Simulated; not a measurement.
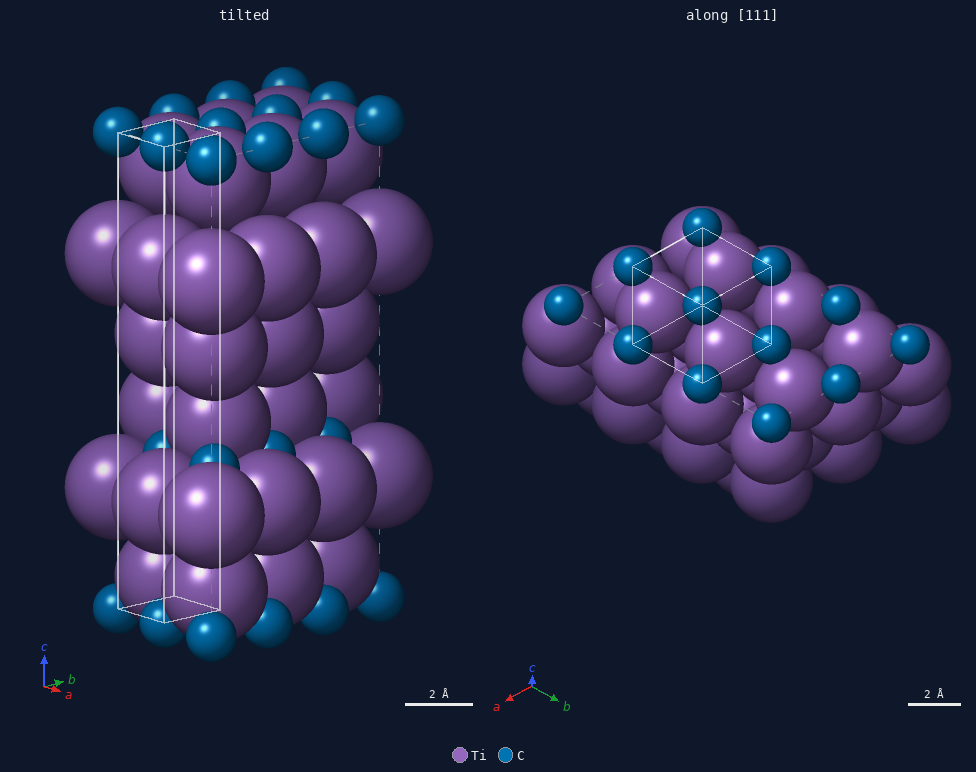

The crystal in a space-filling representation, seen slightly off an axis and along [111]. Solid lines give the conventional unit cell, repeated here 2×3×1 times. Cell: a = 3.081 Å, b = 3.081 Å, c = 14.441 Å, α = 90.00°, β = 90.00°, γ = 120.00°.

The material is Ti$_{2}$C. It is rhombohedral (trigonal R), space group R-3m (No. 166). Content of the cell: 6 Ti, 3 C (Z = 3).

It goes back to a structure listed in the Materials Project. Earlier steps of the study, as a rule a relaxation of our own, may have changed the cell and positions, so they can lie some per cent off the listed ones. It was the input of a calculation with the program.

Time and hardware: the PBE single point behind this took 9.2 s of wall time on one thread of Intel Xeon Platinum 8259CL (Skylake/Cascade Lake). Shared host; development build.
